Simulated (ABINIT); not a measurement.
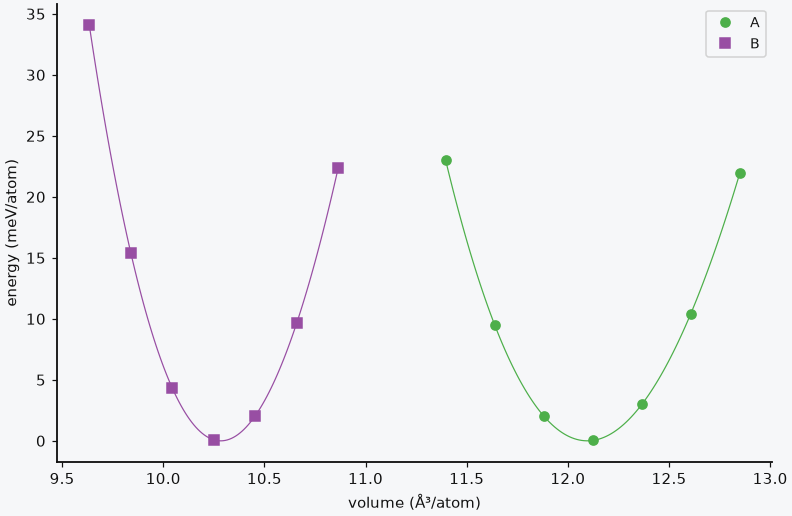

The figure compares two calculations of the energy against volume, each curve from its own zero. The first is for ZrB₂, space group P6/mmm (No. 191).

The cell holds 3 atoms.

Method: plane-wave DFT, no spin polarisation; energies at scaled volumes of the given cell, shape and fractions fixed, counted from the fit's minimum, third-order Birch-Murnaghan fit (ABINIT 10.8.3). Level: PBE.

k mesh 10×10×8; occupations Fermi–Dirac; smearing width 0.05 eV; potentials JTH PAW PBE v2.0; wave cutoff 462.6 eV; program settings ecut fine grid 925.187 eV.

In the second, Zr is replaced by Y on all its sites, which gives YB₂ in the same structure. The second calculation uses wave cutoff 435.3822 eV and k mesh 9×9×7.

Question: Which of A and B is the second calculation, and what did the change do?

Answer: A. The equilibrium volume rises from 10.28 to 12.10 Å³/atom (+18 %) and the bulk modulus falls from 239 to 165 GPa (−31 %).

For both, limits of the calculation: pressures at fixed basis lie under the slope of the energies; the atomic fractions, and in a volume scan the shape, are frozen while scaling, which makes layered, chain and framework solids too stiff.

V0 and the bulk modulus come from third-order Birch–Murnaghan fits.

Of two timed runs behind this (PBE equation of state; inputs of 3 atoms), the shorter took 72 s of wall time and the longer 1.9 min, on one thread of Arm Neoverse V1 or Arm Neoverse V2. Launch command: `abinit run.abi > log 2>&1`. The hosts were shared with other jobs.
